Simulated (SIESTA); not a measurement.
## A series of single points on Ir

System: Ir (Fm-3m, 1 atom in the cell).
Method: Kohn-Sham DFT of a periodic cell, LDA, PseudoDojo 0.4 standard, converted to PSML, no spin polarisation (SIESTA 5.4.2).

The 7 runs differ only in the geometry, by an even scaling of the cell at fixed fractional positions. The structure derives from an entry of the Crystallography Open Database.

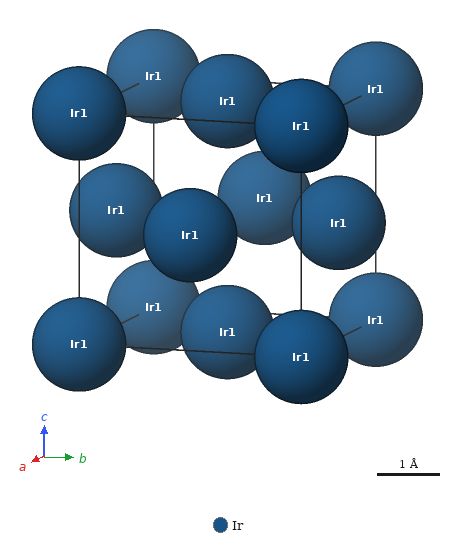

Figure 1. The structure of run 4 (spheres-only view of the cell 4 times as large as that of the calculation, set on its symmetry axes, seen slightly off an axis; atoms are numbered from 1 in the order of the input). An atom can appear more than once, as a periodic image.

## Input of run 4
```
SystemName                      Iridium
SystemLabel                     Ir
NumberOfSpecies                 1
NumberOfAtoms                   1
%block ChemicalSpeciesLabel
  1  77 Ir
%endblock ChemicalSpeciesLabel

LatticeConstant                 1.0 Ang
%block LatticeVectors
     0.0000000000     1.9156000000     1.9156000000
     1.9156000000     0.0000000000     1.9156000000
     1.9156000000     1.9156000000     0.0000000000
%endblock LatticeVectors
AtomicCoordinatesFormat         Fractional
%block AtomicCoordinatesAndAtomicSpecies
     0.0000000000     0.0000000000     0.0000000000  1  Ir
%endblock AtomicCoordinatesAndAtomicSpecies

%block kgrid.MonkhorstPack
   12   0   0  0.0
    0  12   0  0.0
    0   0  12  0.0
%endblock kgrid.MonkhorstPack
XC.Functional                   LDA
XC.Authors                      PW92
PAO.BasisSize                   DZP
PAO.EnergyShift                 0.003 Ry
Mesh.Cutoff                     800 Ry
OccupationFunction              FD
ElectronicTemperature           0.05 eV
MaxSCFIterations                120
SCF.MustConverge                false
SCF.Mixer.Method                Pulay
SCF.Mixer.Weight                0.25
SCF.Mixer.History               8
SCF.DM.Tolerance                5.0e-05
SCF.H.Tolerance                 1.0e-03 eV
WriteForces                     true
Charge.Mulliken                 end
%block PAO.Basis
  Ir 5
  n=5 0 2
    2.793 0.000
  n=6 0 2
    6.562 0.000
  n=5 1 2
    3.326 0.000
  n=6 1 1
    6.562
  n=5 2 2
    5.613 0.000
%endblock PAO.Basis
```

Command:
```bash
siesta Ir.fdf > Ir.out 2>&1
```

Lattice vectors (Å) and fractional positions of run 4:
```
   0.000000    1.915600    1.915600
   1.915600    0.000000    1.915600
   1.915600    1.915600    0.000000
Ir  0.000000  0.000000  0.000000
```

Run 6 differs from it as follows:
```diff
-     0.0000000000     1.9156000000     1.9156000000
-     1.9156000000     0.0000000000     1.9156000000
-     1.9156000000     1.9156000000     0.0000000000
+     0.0000000000     1.9408081540     1.9408081540
+     1.9408081540     0.0000000000     1.9408081540
+     1.9408081540     1.9408081540     0.0000000000
```

## Results, with one run withheld

```tsv
run	volume per atom (Å³)	free energy per atom, from the lowest run given (meV)	pressure (GPa)
1	13.215	53.28	24.88
2	13.496	18.85	14.69
3	13.778	1.83	5.00
4	14.059	0.00	−3.02
5	14.340	11.80	−10.15
6	14.621	?	?
7	14.902	69.44	−22.10
```

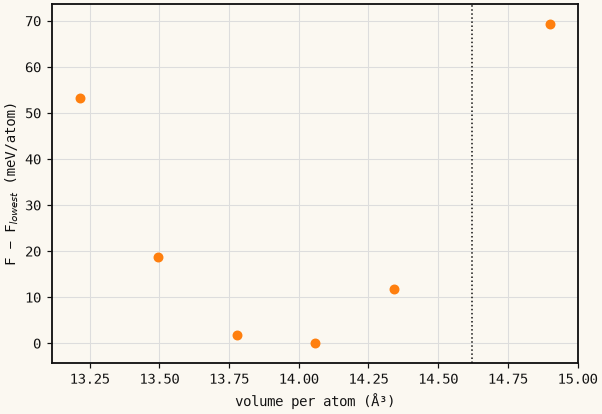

Figure 2. Free energy per atom of the runs given; the dotted line marks run 6.

Fit the runs given and predict run 6.

A cubic polynomial in V^(−2/3) (the Birch–Murnaghan form), fitted to the 6 runs given, misses them by at most 0.05 meV per atom. With x = V^(−2/3) − 0.17259 Å⁻², it reads F = −0.97249 + 94.867 x + 1.3151e+06 x² + 4.7905e+06 x³ (meV per atom). At run 6 it gives 35.38 meV per atom, and the run itself gives 35.34. The slope of the fit gives a pressure −dF/dV of −16.56 GPa there, and the run prints −16.56 GPa. The fit has its minimum at 13.951 Å³ per atom, where V d²F/dV² gives 400 GPa: the bulk modulus at this level, since symmetry fixes the shape and the positions.

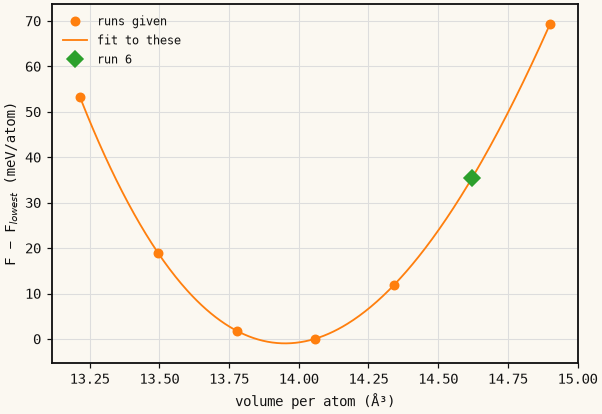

Figure 3. The fit and the withheld run.

## Some lines of the output (run 6)
```
[...]
outcell: Cell volume (Ang**3)        :     14.6210
stepf: Fermi-Dirac step function
siesta: Etot    =     -3126.220521
siesta: FreeEng =     -3126.224851
        iscf     Eharris(eV)        E_KS(eV)     FreeEng(eV)     dDmax    Ef(eV) dHmax(eV)
siesta: E_KS(eV) =            -3127.6720
siesta: E_KS - E_eggbox =     -3127.6720
siesta: Etot    =     -3127.672020
siesta: FreeEng =     -3127.677069
siesta:         Fermi =      -2.462651
siesta: Cell volume =         14.621025 Ang**3
    Orbital volume contribution        =           0.730996 eV
```

Notes: Points of doubt noted for this run: mulliken charges of long orbitals; valence orbitals made in semicore potential. Spin–orbit coupling is left out, which matters for Ir. With a small basis of atomic orbitals these values can differ much from converged plane-wave results.

Cost: 7 timed runs behind this (LDA single point) needed 18 to 25 s of wall time each (median 23 s), on one thread of Intel Xeon 6975P-C (Granite Rapids). The hosts were shared, so the times are rough.
